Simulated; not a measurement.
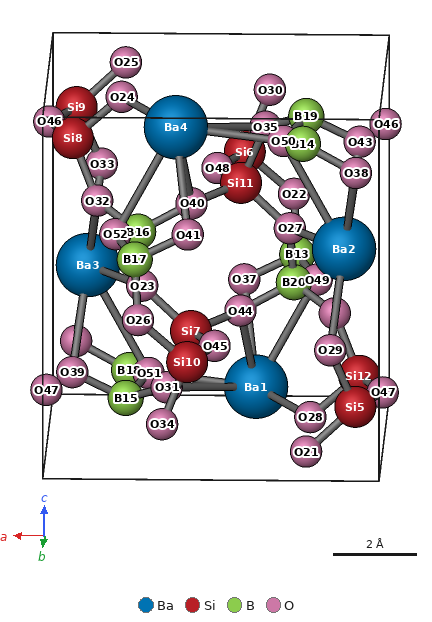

**Figure 1.** The structure (ball-and-stick view of the cell of the calculation, seen at an oblique angle; atoms are numbered from 1 in the order of the input).

Field-gradient calculation, with input and output: BaSi2B2O8 (part 1 of 3)

The run: field-gradient calculation of BaSi2B2O8 (52 atoms in the cell). Method and program: DFT, PBE, plane-wave PAW, default files, scalar-relativistic, no spin polarisation.

The structure derives from an entry of the Crystallography Open Database. Figures and captions count atoms from 1; the log counts them from 0 in places.

The input
```yaml
crystal:
  lattice:
    - [8.141, 0.0, 0.0]
    - [0.0, 8.176, 0.0]
    - [0.0, 0.0, 9.038]
  atoms:
    - { symbol: Ba, position: [0.38853, 0.25, 0.08357] }
    - { symbol: Ba, position: [0.11147, 0.75, 0.58357] }
    - { symbol: Ba, position: [0.88853, 0.25, 0.41643] }
    - { symbol: Ba, position: [0.61147, 0.75, 0.91643] }
    - { symbol: Si, position: [0.07232, 0.93355, 0.18988] }
    - { symbol: Si, position: [0.42768, 0.06645, 0.68988] }
    - { symbol: Si, position: [0.57232, 0.56645, 0.31012] }
    - { symbol: Si, position: [0.92768, 0.43355, 0.81012] }
    - { symbol: Si, position: [0.92768, 0.06645, 0.81012] }
    - { symbol: Si, position: [0.57232, 0.93355, 0.31012] }
    - { symbol: Si, position: [0.42768, 0.43355, 0.68988] }
    - { symbol: Si, position: [0.07232, 0.56645, 0.18988] }
    - { symbol: B, position: [0.2711, 0.0855, 0.4117] }
    - { symbol: B, position: [0.2289, 0.9145, 0.9117] }
    - { symbol: B, position: [0.7711, 0.4145, 0.0883] }
    - { symbol: B, position: [0.7289, 0.5855, 0.5883] }
    - { symbol: B, position: [0.7289, 0.9145, 0.5883] }
    - { symbol: B, position: [0.7711, 0.0855, 0.0883] }
    - { symbol: B, position: [0.2289, 0.5855, 0.9117] }
    - { symbol: B, position: [0.2711, 0.4145, 0.4117] }
    - { symbol: O, position: [0.2181, 0.9538, 0.07] }
    - { symbol: O, position: [0.2819, 0.0462, 0.57] }
    - { symbol: O, position: [0.7181, 0.5462, 0.43] }
    - { symbol: O, position: [0.7819, 0.4538, 0.93] }
    - { symbol: O, position: [0.7819, 0.0462, 0.93] }
    - { symbol: O, position: [0.7181, 0.9538, 0.43] }
    - { symbol: O, position: [0.2819, 0.4538, 0.57] }
    - { symbol: O, position: [0.2181, 0.5462, 0.07] }
    - { symbol: O, position: [0.1458, 0.9685, 0.35401] }
    - { symbol: O, position: [0.3542, 0.0315, 0.85401] }
    - { symbol: O, position: [0.6458, 0.5315, 0.14599] }
    - { symbol: O, position: [0.8542, 0.4685, 0.64599] }
    - { symbol: O, position: [0.8542, 0.0315, 0.64599] }
    - { symbol: O, position: [0.6458, 0.9685, 0.14599] }
    - { symbol: O, position: [0.3542, 0.4685, 0.85401] }
    - { symbol: O, position: [0.1458, 0.5315, 0.35401] }
    - { symbol: O, position: [0.4293, 0.0653, 0.3369] }
    - { symbol: O, position: [0.0707, 0.9347, 0.8369] }
    - { symbol: O, position: [0.9293, 0.4347, 0.1631] }
    - { symbol: O, position: [0.5707, 0.5653, 0.6631] }
    - { symbol: O, position: [0.5707, 0.9347, 0.6631] }
    - { symbol: O, position: [0.9293, 0.0653, 0.1631] }
    - { symbol: O, position: [0.0707, 0.5653, 0.8369] }
    - { symbol: O, position: [0.4293, 0.4347, 0.3369] }
    - { symbol: O, position: [0.4966, 0.75, 0.3126] }
    - { symbol: O, position: [0.0034, 0.25, 0.8126] }
    - { symbol: O, position: [0.9966, 0.75, 0.1874] }
    - { symbol: O, position: [0.5034, 0.25, 0.6874] }
    - { symbol: O, position: [0.2083, 0.25, 0.3807] }
    - { symbol: O, position: [0.2917, 0.75, 0.8807] }
    - { symbol: O, position: [0.7083, 0.25, 0.1193] }
    - { symbol: O, position: [0.7917, 0.75, 0.6193] }
kpoints:
  mp_grid: { grid: [3, 3, 3] }
scf:
  occupations: { method: fermi_dirac, width: 0.02 }
hamiltonian:
  xc: pbe
  pseudopotentials: { kind: paw }
output:
  forces: true
  stress: true
  populations: true
  efg:
    quadrupole_moments_barn: { Ba: 0.236, B: 0.04059, O: -0.02558 }
    contact_densities: true
  write_density: true
  write_potential: true
  elf: true
  volumetric_format: npy
```

Run on 1 thread of Arm Neoverse V1, 24 GiB of memory available, shared host.

Launch command:
```bash
dft run input.yaml --threads 1 --pin off --max-ram 3072MiB --backend cpu --events-out ev --progress --plain --runs-dir out
```

Output
```
Ba: output.efg is read without spin–orbit coupling, which moves field gradients at and beside such atoms by some per cent and up to a factor of two; PAW files take it under magnetization.noncollinear and magnetization.spin_orbit
Engine: dft, aarch64-unknown-linux-gnu
Pseudopotentials: kind: paw
Pseudopotential: Ba, paw, valence charge 10, recommended cutoff 420 eV (normal), Ba.paw
Pseudopotential: Si, paw, valence charge 4, recommended cutoff 420 eV (normal), Si.paw
Pseudopotential: B, paw, valence charge 3, recommended cutoff 420 eV (normal), B.paw
Pseudopotential: O, paw, valence charge 6, recommended cutoff 420 eV (normal), O.paw
Functional definition: PBE
  parameter kappa = 0.804
  parameter beta = 0.06672455060314922
  exchange = pbe_x(kappa = kappa, mu = beta*pi^2/3)
  correlation = pbe_c(beta = beta)
Crystal: 52 atoms, lattice volume = 601.577 Å³
Basis set: ecut = 420 eV, 11791 PW (Γ), exchange–correlation on 120×120×128 points (8 copies of the dense FFT grid, shifted against one another)
Bands: 196, of which v1, the nominal top of the filled ones, is band 144 counted from 1 (143 counted from 0)
Symmetry: 8 space group operations
Space group: Pnma (ITA 62), of the structure as read, at distance tolerance 8.4e-5 Å
k-points: 8 of 27
Non-local potential: Ba, projectors of the file, l = 0: 3, l = 1: 2, l = 2: 2, l = 3: 2
Non-local potential: Si, projectors of the file, l = 0: 2, l = 1: 2, l = 2: 2
Non-local potential: B, projectors of the file, l = 0: 2, l = 1: 2, l = 2: 1
Non-local potential: O, projectors of the file, l = 0: 2, l = 1: 2, l = 2: 1
PAW form: soft (Blöchl's): semilocal exchange-correlation on the pseudo side does not see the compensation charge
PAW one-centre angular grid: Ba, 194 points (default); XC on 64 Gauss nodes
PAW one-centre angular grid: Si, 110 points (default); XC on 64 Gauss nodes
PAW one-centre angular grid: B, 110 points (default); XC on 64 Gauss nodes
PAW one-centre angular grid: O, 110 points (default); XC on 64 Gauss nodes
Initial density: superposition of atomic densities (neutral atoms: chi_scale 0, normalization atom), corrected by the library's trained network
Initial wavefunctions: pseudopotential atomic-orbital guess
Functional: x = pbe(κ = 0.804, μ = 0.2195149727645171), c = pbe(β = 0.06672455060314922)
SCF iter   1: F=—  HF=-48354.068023 eV  |F-HF|=—  |Δ(HF+E_count)|=         —  Δρ=2.13e-3  dr2=1.91e-2  ethr=1.77e-3  ⟨swp⟩=7.1  Hψ=7759  notcnv=0  defer=231
preconditioner: auto → Resta (q_TF=auto, 2.413 Å⁻¹)  ε∞=3.3  [insulator: Δε(μ)=5.844 eV  Ē_g=16.786 eV  σ=0.020 eV  W_gap=1.00  n_scr=142 (ndim 8)  ℏωp=25.7 eV  f_vac=0.068  D(μ)=0.00/eV (n_scr^D=0)  ε∞_Penn≈3.3]
SCF iter   2: F=—  HF=-48354.079047 eV  |F-HF|=—  |Δ(HF+E_count)|=   1.10e-2  Δρ=1.21e-3  dr2=6.68e-3  ethr=6.63e-6  ⟨swp⟩=2.5  Hψ=3046  notcnv=0  defer=364
SCF iter   3: F=—  HF=-48354.080469 eV  |F-HF|=—  |Δ(HF+E_count)|=   1.42e-3  Δρ=5.11e-4  dr2=1.32e-3  ethr=2.32e-6  ⟨swp⟩=2.1  Hψ=1967  notcnv=0  defer=364
SCF iter   4: F=—  HF=-48354.081314 eV  |F-HF|=—  |Δ(HF+E_count)|=   8.45e-4  Δρ=1.44e-4  dr2=1.34e-4  ethr=4.59e-7  ⟨swp⟩=2.0  Hψ=2356  notcnv=0  defer=364
SCF iter   5: F=—  HF=-48354.081338 eV  |F-HF|=—  |Δ(HF+E_count)|=   2.40e-5  Δρ=6.96e-5  dr2=2.48e-5  ethr=4.66e-8  ⟨swp⟩=2.0  Hψ=2100  notcnv=0  defer=364
SCF iter   6: F=—  HF=-48354.082202 eV  |F-HF|=—  |Δ(HF+E_count)|=   8.65e-4  Δρ=3.27e-5  dr2=5.33e-6  ethr=8.60e-9  ⟨swp⟩=2.0  Hψ=2324  notcnv=0  defer=364
SCF iter   7: F=—  HF=-48354.082202 eV  |F-HF|=—  |Δ(HF+E_count)|=   6.84e-7  Δρ=7.53e-6  dr2=3.24e-7  ethr=1.85e-9  ⟨swp⟩=2.0  Hψ=1972  notcnv=0  defer=364
SCF iter   8: F=-48354.082202 eV  HF=-48354.082202 eV  |F-HF|=4.35e-8  |Δ(HF+E_count)|=   2.70e-7  Δρ=4.02e-6  dr2=7.23e-8  ethr=3.47e-11  ⟨swp⟩=25.4  Hψ=15901  notcnv=0
SCF 1 converged in 8 iterations: F = -48354.082202 eV  dr2 = 7.23e-8
  greatest PAW one-centre occupation: 0.955 electrons in one spin orbital (limit 2), on the Ba atom at site 2 (counted from 0), in its partial waves of l = 0
```

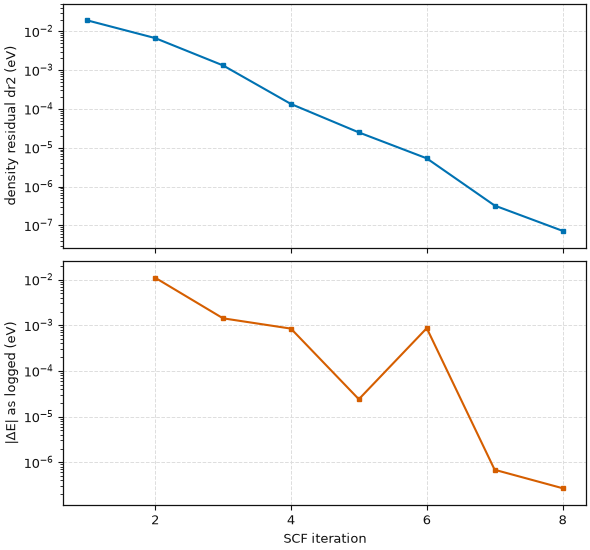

**Figure 2.** Convergence of the self-consistent field: density residual dr2 and size of the energy change against the SCF iteration. The residual falls at every step.

```
SCF converged after 8 iterations
Free energy (F): -48354.082202 eV
Harris-Foulkes:  -48354.082202 eV  (|F-HF|=4.35e-8)
Internal energy: -48354.082202 eV  (E = F + TS)
E sigma→0 (E₀):  -48354.082202 eV
Fermi energy:    8.328728 eV
--- Per-component energies (eV) ---
  E_band       = -681.544852
  E_kinetic    = 7153.857922
  E_local      = -15620.010932  (includes V_loc(G=0)·N_el)
  E_nonlocal   = 2051.750707
  E_hartree    = 5685.262280
  E_xc         = -3761.405267
  E_vxc        = -4274.289012  (∫ρ·V_xc dr)
  E_paw        = -30723.764015  (= ΣΔE_a)
  E_vpaw       = -1363.457438  (= ΣTr[D̂ρ^β])
  E_aug_tail   = 0.082326  (compensation charges beyond the density's cutoff)
  E_ewald      = -13139.855223
  E_smearing   = -0.000000  (= −TS)
  E_closure    = 0.000000  (closes the sum)
  Σ components = -48354.082202   (vs F -48354.082202, Δ=0.00e0)
--- Forces (eV/Å), atoms counted from 1 ---
  atom   1  Ba    -0.10504516    -0.00000000    -0.03276067
  atom   2  Ba     0.10504516     0.00000000    -0.03276067
  atom   3  Ba    -0.10504516    -0.00000000     0.03276067
  atom   4  Ba     0.10504516     0.00000000     0.03276067
  atom   5  Si     0.13461146    -0.03790960    -0.00687992
  atom   6  Si    -0.13461146     0.03790960    -0.00687992
  atom   7  Si     0.13461146     0.03790960     0.00687992
  atom   8  Si    -0.13461146    -0.03790960     0.00687992
  atom   9  Si    -0.13461146     0.03790960     0.00687992
  atom  10  Si     0.13461146    -0.03790960     0.00687992
  atom  11  Si    -0.13461146    -0.03790960    -0.00687992
  atom  12  Si     0.13461146     0.03790960    -0.00687992
  atom  13  B      0.04018887     0.15018164    -0.07515092
  atom  14  B     -0.04018887    -0.15018164    -0.07515092
  atom  15  B      0.04018887    -0.15018164     0.07515092
  atom  16  B     -0.04018887     0.15018164     0.07515092
  atom  17  B     -0.04018887    -0.15018164     0.07515092
  atom  18  B      0.04018887     0.15018164     0.07515092
  atom  19  B     -0.04018887     0.15018164    -0.07515092
  atom  20  B      0.04018887    -0.15018164    -0.07515092
  atom  21  O      0.39679249     0.08969635    -0.12165760
  atom  22  O     -0.39679249    -0.08969635    -0.12165760
  atom  23  O      0.39679249    -0.08969635     0.12165760
  atom  24  O     -0.39679249     0.08969635     0.12165760
  atom  25  O     -0.39679249    -0.08969635     0.12165760
  atom  26  O      0.39679249     0.08969635     0.12165760
  atom  27  O     -0.39679249     0.08969635    -0.12165760
  atom  28  O      0.39679249    -0.08969635    -0.12165760
  atom  29  O      0.00934259    -0.07730577     0.30953088
  atom  30  O     -0.00934259     0.07730577     0.30953088
  atom  31  O      0.00934259     0.07730577    -0.30953088
  atom  32  O     -0.00934259    -0.07730577    -0.30953088
  atom  33  O     -0.00934259     0.07730577    -0.30953088
  atom  34  O      0.00934259    -0.07730577    -0.30953088
  atom  35  O     -0.00934259    -0.07730577     0.30953088
  atom  36  O      0.00934259     0.07730577     0.30953088
  atom  37  O     -0.34476921     0.38215314     0.04714454
  atom  38  O      0.34476921    -0.38215314     0.04714454
  atom  39  O     -0.34476921    -0.38215314    -0.04714454
  atom  40  O      0.34476921     0.38215314    -0.04714454
  atom  41  O      0.34476921    -0.38215314    -0.04714454
  atom  42  O     -0.34476921     0.38215314    -0.04714454
  atom  43  O      0.34476921     0.38215314     0.04714454
  atom  44  O     -0.34476921    -0.38215314     0.04714454
  atom  45  O     -0.45215653     0.00000000    -0.03291175
  atom  46  O      0.45215653    -0.00000000    -0.03291175
  atom  47  O     -0.45215653     0.00000000     0.03291175
  atom  48  O      0.45215653    -0.00000000     0.03291175
  atom  49  O      0.03915594     0.00000000    -0.02315922
  atom  50  O     -0.03915594    -0.00000000    -0.02315922
  atom  51  O      0.03915594     0.00000000     0.02315922
  atom  52  O     -0.03915594    -0.00000000     0.02315922
  max |Σ_I F_I| component: 6.94e-17 eV/Å
--- Stress (GPa, compression-positive) ---
        6.082247       0.000000       0.000000
        0.000000       5.857093       0.000000
        0.000000       0.000000       5.656402
  P = ⅓ Tr σ = 5.8652 GPa (58.652 kbar)
--- PAW observables at the nuclei: V_zz in 10²¹ V/m², potentials from the cell's mean, atoms counted from 1 ---
  atom   1  Ba V_zz =    +9.945609   η = 0.0869   by run symmetry: allowed   C_q = +56.7542 MHz
            electrostatic potential = -9622.092064 V   contact ρ = 2065456.016646 e/Å³
  atom   2  Ba V_zz =    +9.945609   η = 0.0869   by run symmetry: allowed   C_q = +56.7542 MHz
            electrostatic potential = -9622.092064 V   contact ρ = 2065456.016646 e/Å³
  atom   3  Ba V_zz =    +9.945609   η = 0.0869   by run symmetry: allowed   C_q = +56.7542 MHz
            electrostatic potential = -9622.092064 V   contact ρ = 2065456.016646 e/Å³
  atom   4  Ba V_zz =    +9.945609   η = 0.0869   by run symmetry: allowed   C_q = +56.7542 MHz
            electrostatic potential = -9622.092064 V   contact ρ = 2065456.016646 e/Å³
  atom   5  Si V_zz =    +0.820831   η = 0.8708   by run symmetry: allowed
            electrostatic potential = -1358.271939 V   contact ρ = 12802.095401 e/Å³
  atom   6  Si V_zz =    +0.820831   η = 0.8708   by run symmetry: allowed
            electrostatic potential = -1358.271939 V   contact ρ = 12802.095401 e/Å³
  atom   7  Si V_zz =    +0.820831   η = 0.8708   by run symmetry: allowed
            electrostatic potential = -1358.271939 V   contact ρ = 12802.095401 e/Å³
  atom   8  Si V_zz =    +0.820831   η = 0.8708   by run symmetry: allowed
            electrostatic potential = -1358.271939 V   contact ρ = 12802.095401 e/Å³
  atom   9  Si V_zz =    +0.820831   η = 0.8708   by run symmetry: allowed
            electrostatic potential = -1358.271939 V   contact ρ = 12802.095401 e/Å³
  atom  10  Si V_zz =    +0.820831   η = 0.8708   by run symmetry: allowed
            electrostatic potential = -1358.271939 V   contact ρ = 12802.095401 e/Å³
  atom  11  Si V_zz =    +0.820831   η = 0.8708   by run symmetry: allowed
            electrostatic potential = -1358.271939 V   contact ρ = 12802.095401 e/Å³
  atom  12  Si V_zz =    +0.820831   η = 0.8708   by run symmetry: allowed
            electrostatic potential = -1358.271939 V   contact ρ = 12802.095401 e/Å³
  atom  13  B  V_zz =    -0.295750   η = 0.7167   by run symmetry: allowed   C_q = -0.2903 MHz
            electrostatic potential = -322.474019 V   contact ρ = 485.404417 e/Å³
  atom  14  B  V_zz =    -0.295750   η = 0.7167   by run symmetry: allowed   C_q = -0.2903 MHz
            electrostatic potential = -322.474019 V   contact ρ = 485.404417 e/Å³
  atom  15  B  V_zz =    -0.295750   η = 0.7167   by run symmetry: allowed   C_q = -0.2903 MHz
            electrostatic potential = -322.474019 V   contact ρ = 485.404417 e/Å³
  atom  16  B  V_zz =    -0.295750   η = 0.7167   by run symmetry: allowed   C_q = -0.2903 MHz
            electrostatic potential = -322.474019 V   contact ρ = 485.404417 e/Å³
  atom  17  B  V_zz =    -0.295750   η = 0.7167   by run symmetry: allowed   C_q = -0.2903 MHz
            electrostatic potential = -322.474019 V   contact ρ = 485.404417 e/Å³
  atom  18  B  V_zz =    -0.295750   η = 0.7167   by run symmetry: allowed   C_q = -0.2903 MHz
            electrostatic potential = -322.474019 V   contact ρ = 485.404417 e/Å³
  atom  19  B  V_zz =    -0.295750   η = 0.7167   by run symmetry: allowed   C_q = -0.2903 MHz
            electrostatic potential = -322.474019 V   contact ρ = 485.404417 e/Å³
  atom  20  B  V_zz =    -0.295750   η = 0.7167   by run symmetry: allowed   C_q = -0.2903 MHz
            electrostatic potential = -322.474019 V   contact ρ = 485.404417 e/Å³
  atom  21  O  V_zz =    +8.978491   η = 0.4242   by run symmetry: allowed   C_q = -5.5534 MHz
            electrostatic potential = -622.395541 V   contact ρ = 2154.131075 e/Å³
  atom  22  O  V_zz =    +8.978491   η = 0.4242   by run symmetry: allowed   C_q = -5.5534 MHz
            electrostatic potential = -622.395541 V   contact ρ = 2154.131075 e/Å³
  atom  23  O  V_zz =    +8.978491   η = 0.4242   by run symmetry: allowed   C_q = -5.5534 MHz
```

Timing: the run behind this (52 atoms in its input) took 2.4 min of wall time on one thread of Arm Neoverse V1. The machine was shared, so the time is rough. The program was a development build.
